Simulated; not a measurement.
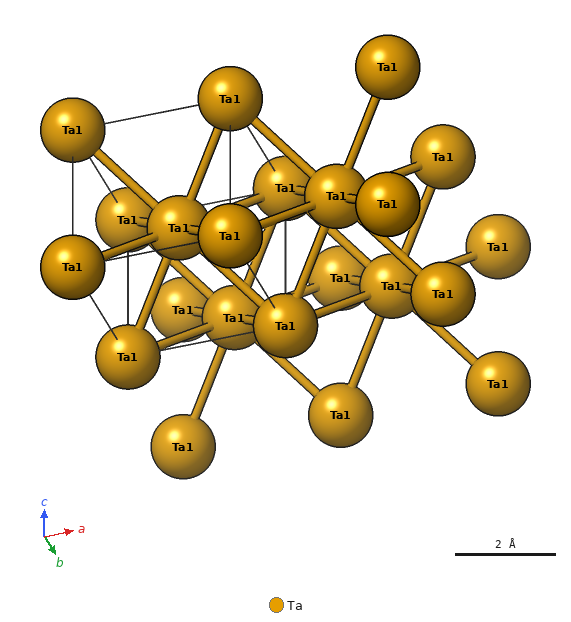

**Figure 1.** The structure as given in the input (ball-and-stick view of the cell 2 times as large as that of the calculation, set on its symmetry axes, repeated 2 × 2 × 1, seen at an oblique angle; atoms are numbered from 1 in the order of the input).

**What a change does: single-point calculation on Ta**

System: Ta (Im-3m, 1 atom in the cell).
Method of the first run: Kohn-Sham DFT of a periodic cell, r2SCAN, built-in PAW, no spin polarisation.

The structure derives from an entry of the Crystallography Open Database. Text and figures count atoms from 1; the logs count them from 0 in places.

**Input file, the first run**
```yaml
crystal:
  lattice:
    - [-1.6836662614, 1.6836662614, 1.6836662614]
    - [1.6836662614, -1.6836662614, 1.6836662614]
    - [1.6836662614, 1.6836662614, -1.6836662614]
  atoms:
    - { symbol: Ta, position: [0.0, 0.0, 0.0] }
hamiltonian:
  xc: r2scan
  pseudopotentials: { kind: paw }
kpoints:
  mp_grid: { grid: [11, 11, 11] }
scf:
  occupations: { method: fermi_dirac, width: 0.05 }
output:
  forces: true
  stress: true
  eigenvalues: true
```

Launched with:
```bash
dft run input.yaml --threads 2 --pin off --max-ram 5632MiB --backend cpu --events-out ev --progress --plain --runs-dir out
```

Hardware: 2 threads of Arm Neoverse V2, 24 GiB of memory available, shared host.

**Output, shortened to warnings, some set-up lines, iterations and results (the first run)**
```
Basis set: ecut = 500 eV, 459 PW (Γ), exchange–correlation on 96×96×96 points (64 copies of the dense FFT grid, shifted against one another)
Symmetry: 48 space group operations
k-points: 56 of 1331
Initial density: superposition of atomic densities (neutral atoms: chi_scale 0, normalization atom), corrected by the library's trained network
[...]
SCF iter   1: F=—  HF=-9944.274049 eV  |F-HF|=—  |Δ(HF+E_count)|=         —  Δρ=5.86e-3  dr2=1.72e-3  dr2_τ=1.29e-2  ethr=1.77e-3  ⟨swp⟩=5.9  Hψ=3728  notcnv=0
SCF iter   2: F=—  HF=-9944.287313 eV  |F-HF|=—  |Δ(HF+E_count)|=   1.33e-2  Δρ=3.42e-3  dr2=7.02e-4  dr2_τ=2.43e-4  ethr=1.32e-5  ⟨swp⟩=2.5  Hψ=1634  notcnv=0  defer=8
SCF iter   3: F=—  HF=-9944.288060 eV  |F-HF|=—  |Δ(HF+E_count)|=   7.46e-4  Δρ=4.82e-4  dr2=3.18e-5  dr2_τ=1.66e-5  ethr=5.40e-6  ⟨swp⟩=2.0  Hψ=884  notcnv=0  defer=8
SCF iter   4: F=—  HF=-9944.288070 eV  |F-HF|=—  |Δ(HF+E_count)|=   1.01e-5  Δρ=1.65e-4  dr2=2.16e-6  dr2_τ=1.36e-6  ethr=2.45e-7  ⟨swp⟩=2.7  Hψ=918  notcnv=0  defer=8
SCF iter   5: F=—  HF=-9944.288071 eV  |F-HF|=—  |Δ(HF+E_count)|=   7.49e-7  Δρ=9.66e-5  dr2=7.11e-7  dr2_τ=3.33e-7  ethr=1.66e-8  ⟨swp⟩=1.0  Hψ=608  notcnv=0  defer=8
SCF iter   6: F=-9944.288071 eV  HF=-9944.288071 eV  |F-HF|=2.04e-9  |Δ(HF+E_count)|=   2.63e-7  Δρ=4.67e-6  dr2=1.20e-9  dr2_τ=8.24e-10  ethr=7.69e-10  ⟨swp⟩=3.5  Hψ=2401  …
SCF 1 converged in 6 iterations: F = -9944.288071 eV  dr2 = 1.20e-9
SCF converged after 6 iterations
Free energy (F): -9944.288071 eV
Harris-Foulkes:  -9944.288071 eV  (|F-HF|=2.04e-9)
Internal energy: -9944.277341 eV  (E = F + TS)
E sigma→0 (E₀):  -9944.282706 eV
Entropy (-TS):   -0.010729 eV (-10.729 meV/atom)
Fermi energy:    17.260025 eV
--- Per-component energies (eV) ---
  E_band       = -132.740621
  E_kinetic    = 364.818697
  E_local      = -580.708872  (includes V_loc(G=0)·N_el)
  E_nonlocal   = 14.366825
  E_hartree    = 199.297592
  E_xc         = -203.641326
  E_vxc        = -220.935752  (∫ρ·V_xc dr)
  E_paw        = -8422.633867  (= ΣΔE_a)
  E_vpaw       = -120.018772  (= ΣTr[D̂ρ^β])
  E_aug_tail   = 0.000076  (compensation charges beyond the density's cutoff)
  E_vtau       = 11.142222  (kinetic-family band-sum trace: ∫τ·v_τ [+ j·A + Jᵃ·Aᵃ] dr)
  E_ewald      = -1315.020186
  E_core_change = -0.756280  (= ΣΔE_core)
  E_smearing   = -0.010729  (= −TS)
  E_closure    = 0.000000  (closes the sum)
  Σ components = -9944.288071   (vs F -9944.288071, Δ=0.00e0)
--- Forces (eV/Å), atoms counted from 1 ---
  atom   1  Ta     0.00000000    -0.00000000     0.00000000
  max |Σ_I F_I| component: 1.03e-33 eV/Å
--- Stress (GPa, compression-positive) ---
      -10.503823       0.000000      -0.000000
        0.000000     -10.503823      -0.000000
       -0.000000       0.000000     -10.503823
  P = ⅓ Tr σ = -10.5038 GPa (-105.038 kbar)
```

The second run used a changed input.

**The two runs side by side**

| quantity | the first run | the second run |
| --- | --- | --- |
| outcome | converged | converged |
| free energy per atom (eV) | −9944.2881 | −9932.2367 |
| energy per atom, smearing taken to zero (eV) | −9944.2827 | −9932.2311 |
| gap on the mesh (eV) | 0.00 | 0.00 |
| pressure (GPa) | −10.50 | −8.03 |
| largest force (eV/Å) | 0.000 | 0.000 |
| SCF iterations | 6 | 6 |
| irreducible k-points | 56 | 56 |
| plane waves at Γ | 459 | 369 |

Which change of the input explains these differences?

The change (lines with − go, lines with + come):
```diff
-  xc: r2scan
+  xc: pbe
```

The total energies belong to different methods, so their difference says nothing on which is more stable or more accurate. The pressure goes from −10.50 to −8.03 GPa. The functional changes from r2SCAN to PBE. The number of SCF iterations is the same. The default cutoff goes from 500 to 420 eV with the change. The plane waves at Γ go from 459 to 369.

**Output, shortened to warnings, some set-up lines, iterations and results (the second run)**
```
Basis set: ecut = 420 eV, 369 PW (Γ), exchange–correlation on 40×40×40 points (8 copies of the dense FFT grid, shifted against one another)
Symmetry: 48 space group operations
k-points: 56 of 1331
Initial density: superposition of atomic densities (neutral atoms: chi_scale 0, normalization atom), corrected by the library's trained network
[...]
SCF iter   1: F=—  HF=-9932.236647 eV  |F-HF|=—  |Δ(HF+E_count)|=         —  Δρ=2.01e-3  dr2=2.19e-4  ethr=1.77e-3  ⟨swp⟩=5.7  Hψ=3518  notcnv=0
SCF iter   2: F=—  HF=-9932.236635 eV  |F-HF|=—  |Δ(HF+E_count)|=   1.28e-5  Δρ=9.87e-4  dr2=5.83e-5  ethr=1.68e-6  ⟨swp⟩=2.2  Hψ=1365  notcnv=0
SCF iter   3: F=—  HF=-9932.236710 eV  |F-HF|=—  |Δ(HF+E_count)|=   7.56e-5  Δρ=1.69e-4  dr2=1.55e-6  ethr=4.49e-7  ⟨swp⟩=2.1  Hψ=744  notcnv=0
SCF iter   4: F=—  HF=-9932.236710 eV  |F-HF|=—  |Δ(HF+E_count)|=   2.15e-7  Δρ=6.11e-5  dr2=2.18e-7  ethr=1.19e-8  ⟨swp⟩=2.4  Hψ=846  notcnv=0
SCF iter   5: F=-9932.236710 eV  HF=-9932.236710 eV  |F-HF|=1.17e-8  |Δ(HF+E_count)|=   7.57e-8  Δρ=2.09e-5  dr2=2.42e-8  ethr=1.67e-9  ⟨swp⟩=1.0  Hψ=608  notcnv=0
SCF iter   6: F=-9932.236710 eV  HF=-9932.236710 eV  |F-HF|=1.82e-12  |Δ(HF+E_count)|=   9.26e-9  Δρ=9.94e-7  dr2=5.04e-11  ethr=1.86e-10  ⟨swp⟩=2.7  Hψ=1964  notcnv=0
SCF 1 converged in 6 iterations: F = -9932.236710 eV  dr2 = 5.04e-11
SCF converged after 6 iterations
Free energy (F): -9932.236710 eV
Harris-Foulkes:  -9932.236710 eV  (|F-HF|=1.82e-12)
Internal energy: -9932.225461 eV  (E = F + TS)
E sigma→0 (E₀):  -9932.231086 eV
Entropy (-TS):   -0.011248 eV (-11.248 meV/atom)
Fermi energy:    17.426614 eV
--- Per-component energies (eV) ---
  E_band       = -119.548923
  E_kinetic    = 364.021233
  E_local      = -580.707610  (includes V_loc(G=0)·N_el)
  E_nonlocal   = 14.295772
  E_hartree    = 199.286123
  E_xc         = -217.770264
  E_vxc        = -203.129965  (∫ρ·V_xc dr)
  E_paw        = -8396.330656  (= ΣΔE_a)
  E_vpaw       = -112.600633  (= ΣTr[D̂ρ^β])
  E_aug_tail   = 0.000127  (compensation charges beyond the density's cutoff)
  E_ewald      = -1315.020186
  E_smearing   = -0.011248  (= −TS)
  E_closure    = 0.000000  (closes the sum)
  Σ components = -9932.236710   (vs F -9932.236710, Δ=0.00e0)
--- Forces (eV/Å), atoms counted from 1 ---
  atom   1  Ta    -0.00000000     0.00000000    -0.00000000
  max |Σ_I F_I| component: 5.55e-32 eV/Å
--- Stress (GPa, compression-positive) ---
       -8.034026      -0.000000       0.000000
       -0.000000      -8.034026       0.000000
        0.000000       0.000000      -8.034026
  P = ⅓ Tr σ = -8.0340 GPa (-80.340 kbar)
```

For both runs: Spin–orbit coupling is left out, which matters for Ta. For the first run: The cell is under a tension of 10.5 GPa at this level, so it is not at its volume of zero pressure. For the second run: The cell is under a tension of 8.0 GPa at this level, so it is not at its volume of zero pressure.

Wall-clock times: PBE single point, 0.41 s; r2SCAN single point, 0.97 s. They ran on 2 threads of Arm Neoverse V2. The times give a sense of scale, and aren't a controlled comparison. The machines were shared, so the times are rough. The program was a development build.
